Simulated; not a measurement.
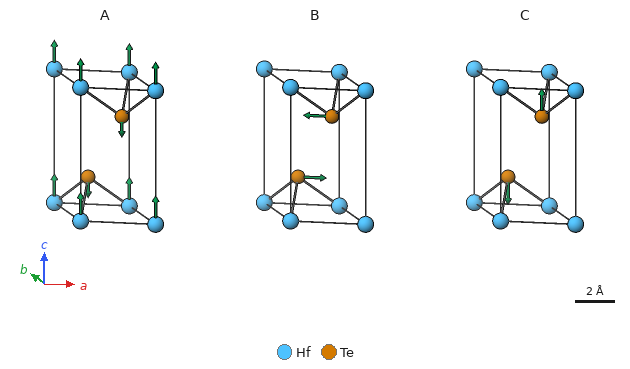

Three optical modes of solid HfTe₂ at the zone centre, in no order (one member of each degenerate set). Displacements are drawn as green arrows; their common scale and sign are arbitrary. A ball-and-stick model of the cell of the calculation, seen slightly off an axis.

Method: DFT PBE, scalar-relativistic, plane waves, PAW. Settings: plane-wave cutoff 420 eV; k-point mesh 12 × 12 × 8; occupations fermi dirac; smearing width 0.15 eV; no spin polarisation.

The frequencies depend somewhat on the k-mesh and the smearing.

**Rank the modes by frequency, softest first.**

B (99 cm⁻¹), C (138 cm⁻¹), A (172 cm⁻¹). B, E_g: The Hf atoms stay at rest; all motion is along a; atoms of one kind move against one another, with no net shift of their sublattice. C, A₁g: The Hf atoms stay at rest; all motion is along c; atoms of one kind move against one another, with no net shift of their sublattice. A, A₂u: The Hf sublattice moves against the Te sublattice, along c; the kinetic energy is shared as Hf 59 %, Te 41 %. The crystal is metallic in this run.

Limits of the set-up: layers or molecules are held without a dispersion correction, so any spacing between them is unreliable.

Cost: the PBE phonon run behind this took 20 min (wall time) on one thread of AMD EPYC 9R45 (Zen 5), with a peak memory of 2.1 GiB. The command was `dft run input.yaml --threads 1 --pin off --max-ram 2560MiB --backend cpu --events-out ev --progress --plain --runs-dir out`. The host was shared, so the time is rough. The program was a development build.
